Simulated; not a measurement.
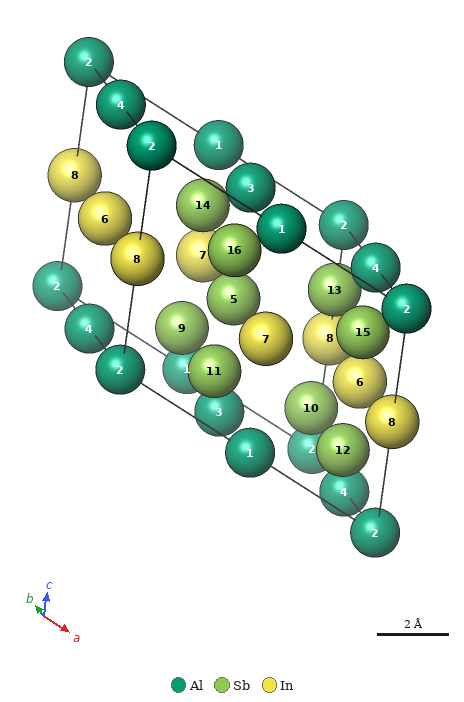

*The input geometry (spheres-only view of the cell of the calculation, seen slightly off an axis; atoms are numbered from 1 in the order of the input). An atom can appear more than once, as a periodic image.*

# Al4In3Sb9 (charge +2): geometry relaxation (part 1 of 2)

- system: Al4In3Sb9 (defect cell, 16 atoms in the cell, total charge +2)
- method: DFT PBE, scalar-relativistic, plane waves, PAW, no spin polarisation

The structure derives from a Materials Project entry. It belongs to a series of runs on one base structure; here: Sb on a In site (c), charge +2, atoms relaxed at the host's cell. Figures and captions count atoms from 1; the log counts them from 0 in places.

### The input
```yaml
crystal:
  lattice:
    - [0.0, -9.0766373438, 0.0]
    - [9.0766373438, 0.0, 0.0]
    - [-4.5383186719, 4.5383186719, 6.4307108723]
  atoms:
    - { symbol: Al, position: [0.5047276032, 0.0047276032, 0.0] }
    - { symbol: Al, position: [-0.0047276032, 0.0047276032, 0.0] }
    - { symbol: Al, position: [0.5047276032, 0.4952723968, 0.0] }
    - { symbol: Al, position: [-0.0047276032, 0.4952723968, 0.0] }
    - { symbol: Sb, position: [0.5, 0.5, 0.5] }
    - { symbol: In, position: [-0.0041047848, 0.4958952152, 0.4917904304] }
    - { symbol: In, position: [0.5041047848, 0.0041047848, 0.5082095696] }
    - { symbol: In, position: [0.0, 0.0, 0.5] }
    - { symbol: Sb, position: [0.3615956631, 0.6201073422, 0.2231913263] }
    - { symbol: Sb, position: [0.8671681716, 0.6187662983, 0.2343363433] }
    - { symbol: Sb, position: [0.3615956631, 0.1030839841, 0.2231913263] }
    - { symbol: Sb, position: [0.8671681716, 0.1155700449, 0.2343363433] }
    - { symbol: Sb, position: [0.8969160159, 0.6384043369, 0.7768086737] }
    - { symbol: Sb, position: [0.3798926578, 0.6384043369, 0.7768086737] }
    - { symbol: Sb, position: [0.8844299551, 0.1328318284, 0.7656636567] }
    - { symbol: Sb, position: [0.3812337017, 0.1328318284, 0.7656636567] }
  host:
    lattice:
      - [4.5383186719, 0.0, 0.0]
      - [0.0, 4.5383186719, 0.0]
      - [0.0, 0.0, 6.4307108723]
    atoms:
      - { symbol: Al, position: [0.0, 0.0, 0.0] }
      - { symbol: In, position: [0.5, 0.5, 0.5] }
      - { symbol: Sb, position: [0.0, 0.5, 0.2323865337] }
      - { symbol: Sb, position: [0.5, 0.0, 0.7676134663] }
total_charge: 2
basis:
  ecutwfc: 420
  xc_grid: 2
kpoints:
  mp_grid: { grid: [3, 3, 3], shift: [0.0, 0.0, 0.0] }
hamiltonian:
  xc: pbe
scf:
  occupations: { method: gaussian, width: 0.02 }
output:
  forces: true
  stress: false
  eigenvalues: true
  charged_corrections:
    defect_position: [0.5, 0.5, 0.5]
    epsilon: [[18.0148, 0.0, 0.0], [0.0, 18.0148, 0.0], [0.0, 0.0, 16.9512]]
  write_density: true
  write_potential: true
  elf: true
  volumetric_format: npy
relax:
  adjacent_minimum: "off"
  f_tol: 0.025
  max_steps: 45
```

Hardware: 4 threads of Oxide Virtual Turin-like (Zen 5), 32 GiB of memory available, shared host.

Launched with:
```bash
dft run input.yaml --threads 4 --pin off --max-ram 10240MiB --backend cpu --events-out ev --progress --plain --runs-dir out
```

### Output
```
Engine: dft, x86_64-unknown-linux-gnu
Pseudopotentials: kind: paw
Pseudopotential: Al, paw, valence charge 3, recommended cutoff 420 eV (normal), Al.paw
Pseudopotential: Sb, paw, valence charge 15, recommended cutoff 420 eV (normal), Sb.paw
Pseudopotential: In, paw, valence charge 13, recommended cutoff 420 eV (normal), In.paw
Functional definition: PBE
  parameter kappa = 0.804
  parameter beta = 0.06672455060314922
  exchange = pbe_x(kappa = kappa, mu = beta*pi^2/3)
  correlation = pbe_c(beta = beta)
Crystal: 16 atoms, lattice volume = 529.796 Å³
Basis set: ecut = 420 eV, 10417 PW (Γ), exchange–correlation on 128×128×128 points (8 copies of the dense FFT grid, shifted against one another)
Bands: 111, of which v1, the nominal top of the filled ones, is band 92 counted from 1 (91 counted from 0)
Symmetry: 8 space group operations
Space group: I-4m2 (ITA 119), of the structure as read, at distance tolerance 8.1e-5 Å
k-points: 6 of 27 (time reversal used)
Non-local potential: Al, projectors of the file, l = 0: 2, l = 1: 2, l = 2: 1
Non-local potential: Sb, projectors of the file, l = 0: 2, l = 1: 2, l = 2: 2, l = 3: 2
Non-local potential: In, projectors of the file, l = 0: 2, l = 1: 2, l = 2: 2, l = 3: 2
PAW form: soft (Blöchl's): semilocal exchange-correlation on the pseudo side does not see the compensation charge
PAW one-centre angular grid: Al, 110 points (default); XC on 64 Gauss nodes
PAW one-centre angular grid: Sb, 590 points (default); XC on 64 Gauss nodes
PAW one-centre angular grid: In, 590 points (default); XC on 64 Gauss nodes
Initial density: superposition of atomic densities (neutral atoms scaled as one to the charged cell's electrons: chi_scale 0, normalization atom), corrected by the library's trained network
Initial wavefunctions: pseudopotential atomic-orbital guess
Functional: x = pbe(κ = 0.804, μ = 0.2195149727645171), c = pbe(β = 0.06672455060314922)
SCF iter   1: F=—  HF=-77319.790904 eV  |F-HF|=—  |Δ(HF+E_count)|=         —  Δρ=2.36e-2  dr2=3.94e0  ethr=1.77e-3  ⟨swp⟩=6.0  Hψ=2445  notcnv=0  defer=26
preconditioner: auto → LDOS  [metal: Δε(μ)=0.000 eV  Ē_g=10.728 eV  σ=0.020 eV  W_gap=0.00  n_scr=112 (ndim 8)  ℏωp=15.6 eV  f_vac=0.062  D(μ)=4.18/eV (n_scr^D=14)  β→1.0]
SCF iter   2: F=—  HF=-77319.069325 eV  |F-HF|=—  |Δ(HF+E_count)|=   7.22e-1  Δρ=1.82e-2  dr2=2.31e0  ethr=1.77e-3  ⟨swp⟩=3.0  Hψ=1413  notcnv=0  defer=67
SCF iter   3: F=—  HF=-77318.129425 eV  |F-HF|=—  |Δ(HF+E_count)|=   9.40e-1  Δρ=1.81e-3  dr2=9.12e-2  ethr=1.25e-3  ⟨swp⟩=3.3  Hψ=1501  notcnv=0  defer=67
SCF iter   4: F=—  HF=-77318.113085 eV  |F-HF|=—  |Δ(HF+E_count)|=   1.63e-2  Δρ=5.64e-4  dr2=2.22e-3  ethr=4.96e-5  ⟨swp⟩=3.0  Hψ=935  notcnv=0  defer=71
SCF iter   5: F=—  HF=-77318.112646 eV  |F-HF|=—  |Δ(HF+E_count)|=   4.39e-4  Δρ=2.30e-4  dr2=7.99e-4  ethr=1.21e-6  ⟨swp⟩=2.0  Hψ=1202  notcnv=0  defer=71
SCF iter   6: F=—  HF=-77318.112705 eV  |F-HF|=—  |Δ(HF+E_count)|=   5.88e-5  Δρ=1.51e-4  dr2=3.25e-4  ethr=4.34e-7  ⟨swp⟩=2.0  Hψ=995  notcnv=0  defer=71
SCF iter   7: F=—  HF=-77318.112686 eV  |F-HF|=—  |Δ(HF+E_count)|=   1.90e-5  Δρ=6.86e-5  dr2=8.14e-5  ethr=1.77e-7  ⟨swp⟩=2.0  Hψ=876  notcnv=0  defer=71
SCF iter   8: F=—  HF=-77318.112688 eV  |F-HF|=—  |Δ(HF+E_count)|=   1.87e-6  Δρ=3.45e-5  dr2=2.20e-5  ethr=4.42e-8  ⟨swp⟩=2.8  Hψ=1134  notcnv=0  defer=71
SCF iter   9: F=-77318.112686 eV  HF=-77318.112688 eV  |F-HF|=2.02e-6  |Δ(HF+E_count)|=   1.26e-7  Δρ=1.34e-5  dr2=2.89e-6  ethr=8.49e-9  ⟨swp⟩=19.2  Hψ=6205  notcnv=0
SCF 1 converged in 9 iterations: F = -77318.112686 eV  dr2 = 2.89e-6
  Residual-converged pass: ⟨swp⟩=1.0  Hψ=690  notcnv=0  max |occ|·‖R‖ = 7.0e-9 eV (tolerance 1.0e-8 eV)  dr2=2.89e-6  dr2_onsite=9.05e-8  max |Δocc| = 1.4e-9
  greatest PAW one-centre occupation: 0.996 electrons in one spin orbital (limit 2), on the Sb atom at site 4 (counted from 0), in its partial waves of l = 2
relax step   1: F+E_penalty+E_count = -77318.11268577 eV  Δ(F+E_penalty+E_count) = +0.000e0 eV  max|allowed force component| = 1.675e-1 eV/Å  Δτ_max = 0.0000 Å  (9 SCF iters, dr2 threshold 1.56e-5 eV, accepted)
Initial density: handed on by an earlier stage of this run
Initial wavefunctions: those handed on with the density
iter 1 solved again at ethr=6.80e-5 eV; its pass at ethr=3.10e-3 eV (dr2=1.25e-1 eV) is discarded
SCF iter   1: F=—  HF=-77318.169442 eV  |F-HF|=—  |Δ(HF+E_count)|=         —  Δρ=5.08e-3  dr2=1.30e-1  ethr=6.80e-5  ⟨swp⟩=2.2  Hψ=2128  notcnv=0  defer=68
preconditioner: auto → LDOS  [insulator: Δε(μ)=0.091 eV  Ē_g=10.292 eV  σ=0.020 eV  W_gap=0.88  n_scr=112 (ndim 8)  ℏωp=15.6 eV  f_vac=0.071  D(μ)=8.63/eV (n_scr^D=58)  ε∞_Penn≈3.3  β→1.0]
SCF iter   2: F=—  HF=-77318.173631 eV  |F-HF|=—  |Δ(HF+E_count)|=   4.19e-3  Δρ=3.74e-3  dr2=1.37e-1  ethr=6.80e-5  ⟨swp⟩=3.8  Hψ=1231  notcnv=0  defer=68
SCF iter   3: F=—  HF=-77318.133717 eV  |F-HF|=—  |Δ(HF+E_count)|=   3.99e-2  Δρ=5.90e-4  dr2=6.03e-3  ethr=6.80e-5  ⟨swp⟩=3.0  Hψ=1212  notcnv=0  defer=68
SCF iter   4: F=—  HF=-77318.133463 eV  |F-HF|=—  |Δ(HF+E_count)|=   2.55e-4  Δρ=3.43e-4  dr2=2.31e-3  ethr=3.28e-6  ⟨swp⟩=2.0  Hψ=1200  notcnv=0  defer=68
SCF iter   5: F=—  HF=-77318.133137 eV  |F-HF|=—  |Δ(HF+E_count)|=   3.26e-4  Δρ=1.86e-4  dr2=7.79e-4  ethr=1.26e-6  ⟨swp⟩=2.0  Hψ=998  notcnv=0  defer=68
SCF iter   6: F=—  HF=-77318.132751 eV  |F-HF|=—  |Δ(HF+E_count)|=   3.86e-4  Δρ=1.13e-4  dr2=2.71e-4  ethr=4.24e-7  ⟨swp⟩=2.0  Hψ=721  notcnv=0  defer=68
SCF iter   7: F=—  HF=-77318.132710 eV  |F-HF|=—  |Δ(HF+E_count)|=   4.08e-5  Δρ=6.29e-5  dr2=5.44e-5  ethr=1.47e-7  ⟨swp⟩=2.0  Hψ=730  notcnv=0  defer=68
SCF iter   8: F=—  HF=-77318.132700 eV  |F-HF|=—  |Δ(HF+E_count)|=   9.32e-6  Δρ=3.40e-5  dr2=1.32e-5  ethr=2.96e-8  ⟨swp⟩=2.0  Hψ=995  notcnv=0  defer=68
SCF iter   9: F=—  HF=-77318.132699 eV  |F-HF|=—  |Δ(HF+E_count)|=   1.62e-6  Δρ=1.36e-5  dr2=1.82e-6  ethr=7.17e-9  ⟨swp⟩=2.7  Hψ=1026  notcnv=0  defer=68
SCF iter  10: F=-77318.132699 eV  HF=-77318.132699 eV  |F-HF|=6.38e-8  |Δ(HF+E_count)|=   1.22e-7  Δρ=4.88e-6  dr2=1.94e-7  ethr=9.53e-10  ⟨swp⟩=17.3  Hψ=5365  notcnv=0
SCF 2 converged in 10 iterations: F = -77318.132699 eV  dr2 = 1.94e-7
  greatest PAW one-centre occupation: 0.995 electrons in one spin orbital (limit 2), on the Sb atom at site 12 (counted from 0), in its partial waves of l = 2
relax step   2: F+E_penalty+E_count = -77318.13269902 eV  Δ(F+E_penalty+E_count) = -2.001e-2 eV  max|allowed force component| = 1.279e-1 eV/Å  Δτ_max = 0.0938 Å  (10 SCF iters, dr2 threshold 1.75e-6 eV, accepted)
SCF iter   1: F=—  HF=-77318.151571 eV  |F-HF|=—  |Δ(HF+E_count)|=         —  Δρ=1.66e-3  dr2=1.50e-2  ethr=8.70e-5  ⟨swp⟩=3.8  Hψ=1104  notcnv=0  defer=71
preconditioner: auto → LDOS  [insulator: Δε(μ)=0.079 eV  Ē_g=10.273 eV  σ=0.020 eV  W_gap=0.53  n_scr=112 (ndim 8)  ℏωp=15.6 eV  f_vac=0.072  D(μ)=13.52/eV (n_scr^D=88)  ε∞_Penn≈3.3  β→1.0]
SCF iter   2: F=—  HF=-77318.150527 eV  |F-HF|=—  |Δ(HF+E_count)|=   1.04e-3  Δρ=1.15e-3  dr2=7.85e-3  ethr=8.17e-6  ⟨swp⟩=3.0  Hψ=1371  notcnv=0  defer=71
SCF iter   3: F=—  HF=-77318.147916 eV  |F-HF|=—  |Δ(HF+E_count)|=   2.61e-3  Δρ=2.33e-4  dr2=1.07e-3  ethr=4.26e-6  ⟨swp⟩=2.0  Hψ=1159  notcnv=0  defer=71
SCF iter   4: F=—  HF=-77318.147820 eV  |F-HF|=—  |Δ(HF+E_count)|=   9.59e-5  Δρ=1.31e-4  dr2=3.66e-4  ethr=5.84e-7  ⟨swp⟩=2.0  Hψ=876  notcnv=0  defer=71
SCF iter   5: F=—  HF=-77318.147485 eV  |F-HF|=—  |Δ(HF+E_count)|=   3.35e-4  Δρ=8.75e-5  dr2=1.58e-4  ethr=1.99e-7  ⟨swp⟩=3.0  Hψ=1140  notcnv=0  defer=71
SCF iter   6: F=—  HF=-77318.147462 eV  |F-HF|=—  |Δ(HF+E_count)|=   2.23e-5  Δρ=4.63e-5  dr2=3.74e-5  ethr=8.59e-8  ⟨swp⟩=2.0  Hψ=720  notcnv=0  defer=71
SCF iter   7: F=—  HF=-77318.147456 eV  |F-HF|=—  |Δ(HF+E_count)|=   6.44e-6  Δρ=2.31e-5  dr2=6.03e-6  ethr=2.03e-8  ⟨swp⟩=2.0  Hψ=713  notcnv=0  defer=71
SCF iter   8: F=-77318.147455 eV  HF=-77318.147455 eV  |F-HF|=2.02e-7  |Δ(HF+E_count)|=   7.65e-7  Δρ=1.01e-5  dr2=8.84e-7  ethr=5.55e-10  ⟨swp⟩=16.0  Hψ=5408  notcnv=0
SCF 3 converged in 8 iterations: F = -77318.147455 eV  dr2 = 8.84e-7
relax step   3: F+E_penalty+E_count = -77318.14745484 eV  Δ(F+E_penalty+E_count) = -1.476e-2 eV  max|allowed force component| = 2.950e-2 eV/Å  Δτ_max = 0.0219 Å  (8 SCF iters, dr2 threshold 1.02e-6 eV, accepted)
SCF iter   1: F=—  HF=-77318.148273 eV  |F-HF|=—  |Δ(HF+E_count)|=         —  Δρ=4.01e-4  dr2=5.06e-4  ethr=4.53e-6  ⟨swp⟩=3.0  Hψ=1183  notcnv=0  defer=71
preconditioner: auto → LDOS  [metal: Δε(μ)=0.014 eV  Ē_g=10.271 eV  σ=0.020 eV  W_gap=0.36  n_scr=112 (ndim 8)  ℏωp=15.6 eV  f_vac=0.072  D(μ)=13.16/eV (n_scr^D=64)  β→1.0]
SCF iter   2: F=—  HF=-77318.148244 eV  |F-HF|=—  |Δ(HF+E_count)|=   2.90e-5  Δρ=2.51e-4  dr2=3.33e-4  ethr=2.75e-7  ⟨swp⟩=2.0  Hψ=1289  notcnv=0  defer=71
SCF iter   3: F=—  HF=-77318.148101 eV  |F-HF|=—  |Δ(HF+E_count)|=   1.43e-4  Δρ=3.12e-5  dr2=8.47e-6  ethr=1.81e-7  ⟨swp⟩=2.0  Hψ=996  notcnv=0  defer=71
SCF iter   4: F=—  HF=-77318.147796 eV  |F-HF|=—  |Δ(HF+E_count)|=   3.05e-4  Δρ=1.29e-5  dr2=2.31e-6  ethr=4.60e-9  ⟨swp⟩=2.0  Hψ=877  notcnv=0  defer=71
SCF iter   5: F=—  HF=-77318.147795 eV  |F-HF|=—  |Δ(HF+E_count)|=   2.87e-7  Δρ=6.00e-6  dr2=7.51e-7  ethr=1.25e-9  ⟨swp⟩=2.0  Hψ=996  notcnv=0  defer=71
SCF iter   6: F=—  HF=-77318.147795 eV  |F-HF|=—  |Δ(HF+E_count)|=   2.56e-9  Δρ=3.63e-6  dr2=2.53e-7  ethr=4.08e-10  ⟨swp⟩=2.0  Hψ=731  notcnv=0  defer=71
SCF iter   7: F=-77318.147795 eV  HF=-77318.147795 eV  |F-HF|=6.76e-8  |Δ(HF+E_count)|=   2.35e-8  Δρ=2.06e-6  dr2=8.00e-8  ethr=5.43e-11  ⟨swp⟩=14.8  Hψ=4435  notcnv=0
SCF 4 converged in 7 iterations: F = -77318.147795 eV  dr2 = 8.00e-8
relax step   4: F+E_penalty+E_count = -77318.14779537 eV  Δ(F+E_penalty+E_count) = -3.405e-4 eV  max|allowed force component| = 6.771e-3 eV/Å  Δτ_max = 0.0085 Å  (7 SCF iters, accepted)
```

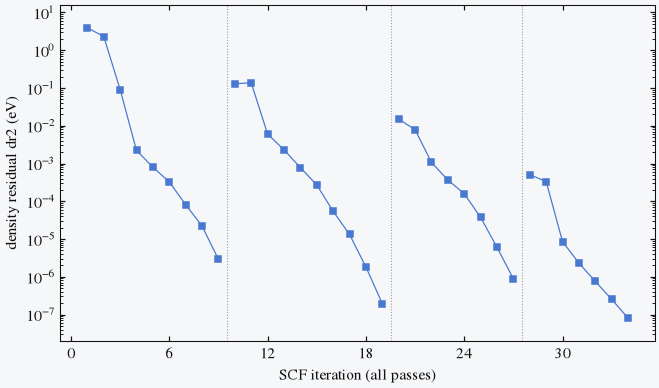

*Convergence of the self-consistent field: density residual dr2 against the SCF iteration. The dotted lines part the SCF passes of the relaxation: geometry steps, rejected trials and re-solves on a re-selected basis.*

The passes take 9, 10, 8 and 7 iterations.

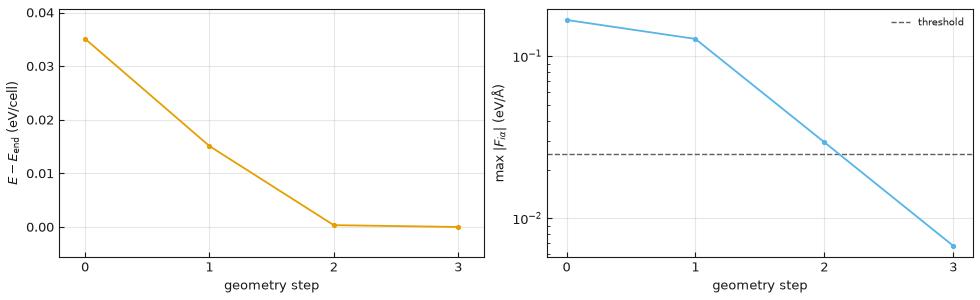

*Progress of the relaxation, step by step (the first geometry is step 0 here and step 1 in the log).*

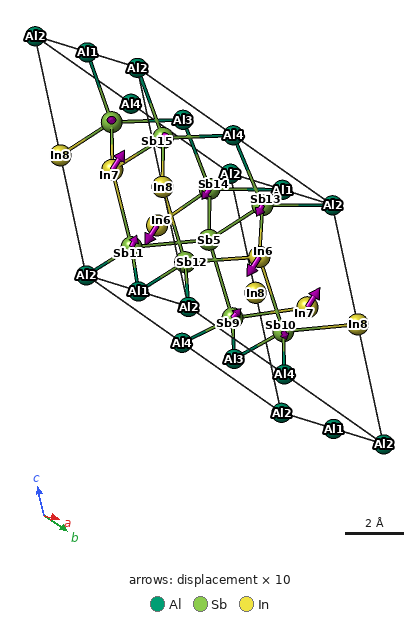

*The starting structure with the displacements as pink arrows, magnified 10 times (ball-and-stick view of the cell of the calculation, seen slightly off an axis).*

The energy falls by 35.1 meV per cell of the calculation in 3 geometry steps. Largest force component: 0.17 eV/Å at the start, 0.0068 eV/Å at the end. The largest moves, 0.085 Å, are those of In6 and In7. Largest moves by element: In 0.085 Å, Sb 0.048 Å, Al 0.007 Å. The cell doesn't change. Among the contacts that change: Al1–Sb11 2.724 → 2.754 Å, Sb5–Sb11 2.945 → 2.923 Å, In6–Sb13 2.857 → 2.876 Å, In6–Sb10 2.821 → 2.806 Å. Among the angles that change: Sb15–In7–Sb16 108.1° → 111.0°. (Atoms are counted from 1 in the order of the input.)

```
SCF converged after 7 iterations
Free energy (F): -77318.147795 eV
Harris-Foulkes:  -77318.147795 eV  (|F-HF|=6.76e-8)
Internal energy: -77318.145158 eV  (E = F + TS)
E sigma→0 (E₀):  -77318.146477 eV
Entropy (-TS):   -0.002637 eV (-0.165 meV/atom)
Fermi energy:    6.125992 eV
--- Per-component energies (eV) ---
  E_band       = -2119.395842
  E_kinetic    = 2655.713255
  E_local      = -21874.271002  (includes V_loc(G=0)·N_el)
  E_nonlocal   = 4405.818310
  E_hartree    = 9667.723582
  E_xc         = -2026.008069
  E_vxc        = -1247.700395  (∫ρ·V_xc dr)
  E_paw        = -55521.973560  (= ΣΔE_a)
  E_vpaw       = -5394.397975  (= ΣTr[D̂ρ^β])
  E_aug_tail   = 0.000055  (compensation charges beyond the density's cutoff)
  E_ewald      = -14625.147730
  E_smearing   = -0.002637  (= −TS)
  E_closure    = -0.000000  (closes the sum)
  E_deformation_potential = 23.627398  (in the stress; not in F)
  Σ components = -77318.147795   (vs F -77318.147795, Δ=0.00e0)
--- Forces (eV/Å), atoms counted from 1 ---
  atom   1  Al    -0.00116174     0.00116174     0.00000000
  atom   2  Al    -0.00116174    -0.00116174     0.00000000
  atom   3  Al     0.00116174     0.00116174     0.00000000
  atom   4  Al     0.00116174    -0.00116174     0.00000000
  atom   5  Sb     0.00000000     0.00000000     0.00000000
  atom   6  In     0.00000000     0.00000000    -0.00677099
  atom   7  In     0.00000000     0.00000000     0.00677099
  atom   8  In     0.00000000     0.00000000     0.00000000
  atom   9  Sb    -0.00113133     0.00000000     0.00127280
  atom  10  Sb    -0.00312390    -0.00000000    -0.00109870
  atom  11  Sb     0.00113133     0.00000000     0.00127280
  atom  12  Sb     0.00312390    -0.00000000    -0.00109870
  atom  13  Sb    -0.00000000     0.00113133    -0.00127280
  atom  14  Sb    -0.00000000    -0.00113133    -0.00127280
  atom  15  Sb    -0.00000000     0.00312390     0.00109870
  atom  16  Sb    -0.00000000    -0.00312390     0.00109870
  max |Σ_I F_I| component: 1.21e-16 eV/Å
--- Charged-cell corrections in eV (Makov–Payne, q = +2.000 e, ε = [18.015, 18.015, 16.951]) ---
  F (periodic)     = -77318.147795  (uncorrected; the corrections below are reported, never added to it)
  E_corr1          = +0.582314  (monopole, q²α_M/2ε̄L, of the cell on which ε is isotropic)
  F Makov-Payne    = -77317.565482  (F + E_corr1; no measured alignment; for a localised charge, not one spread in a band: unchecked)
  no potential alignment in this run, which stands beside a crystal: run the host's input off dft write-host-input, and read the two finished runs by dft place-levels (neither reads a slab, a wire or a sheet, whose cell leaves a vacuum)
--- Band table (eV; the first three rows and the last of 6) ---
```

Time and hardware: the PBE relaxation behind this (16 atoms in its input) needed 40 s on 4 threads of virtual AMD Turin (Zen 5). The machine was shared, and the program was a development build.
